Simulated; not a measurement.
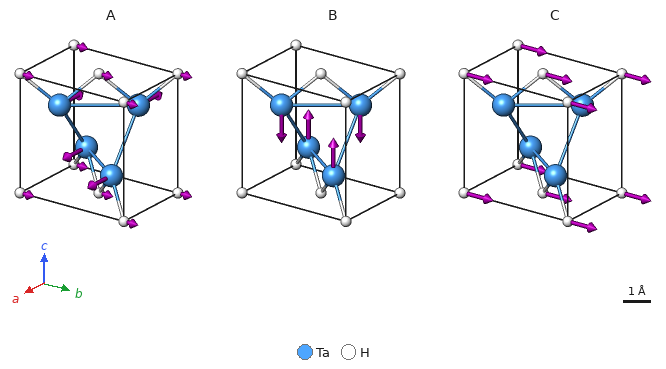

Modes of solid Ta$_{2}$H, space group C222 (No. 21), at the zone centre. The purple arrows are the displacements of the atoms (eigenvector over the root of the mass), of arbitrary overall length and sign. Style: ball-and-stick. Shown: the conventional cell (2 times the calculation's cell), from a free direction. Lengths and directions refer to the drawn axes.

These are results of an electronic-structure code, DFT PBE, scalar-relativistic, plane waves, PAW, not measurements.

The frequencies depend somewhat on the k-mesh and the smearing.

Q: Give the symmetry species and the selection rules of each.

A: A is B₂, infrared- and Raman-active by symmetry (147 cm⁻¹). B is A, Raman-active by symmetry (177 cm⁻¹). C is B₂, infrared- and Raman-active by symmetry (1338 cm⁻¹). In a metal the free carriers screen the infrared response.

Time and hardware: the PBE phonon run behind this needed 5.4 min on one thread of Intel Xeon Platinum 8259CL (Skylake/Cascade Lake), with a peak memory of 1.7 GiB. The host was shared with other jobs. The program was a development build.
